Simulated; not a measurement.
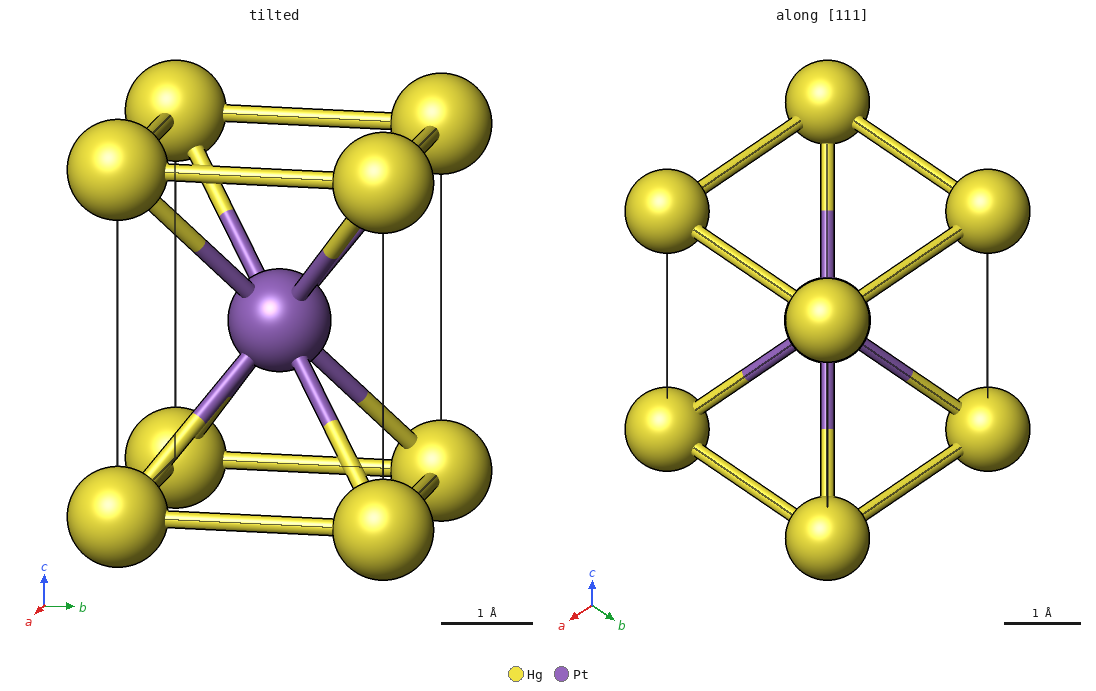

Drawn in the ball-and-stick manner and seen slightly off an axis and along [111]. Lines trace the edges of the conventional unit cell. Cell: a = 2.990 Å, b = 2.990 Å, c = 3.917 Å, α = 90.00°, β = 90.00°, γ = 90.00°.

The stoichiometry is HgPt. The lattice is primitive tetragonal and the space group P4/mmm (No. 123). Its structure type: CuAu (L1₀) type. Counting shared atoms by their share gives 1 Hg, 1 Pt, or 2 atoms. Each Hg has eight Pt and four Hg in a cuboctahedral arrangement (about 2.9 Å to Pt, 3.0 Å to Hg). Around each Pt lie eight Hg and four Pt in a cuboctahedral arrangement (about 2.9 Å to Hg, 3.0 Å to Pt). The bonds build a three-dimensional framework.

Provenance: a structure as deposited in the Crystallography Open Database. Earlier steps of the study, as a rule a relaxation of our own, may have changed the cell and positions, so they can lie some per cent off the listed ones. It was run through an electronic-structure code as a DFT input.

Time and hardware: the PBEsol phonon run behind this took 1.8 min on one thread of Arm Neoverse V2, with a peak memory of 1.1 GiB. Launch command: `dft run input.yaml --threads 1 --pin off --max-ram 3072MiB --backend cpu --events-out ev --progress --plain --runs-dir out`. The host was shared, and the program was a development build.
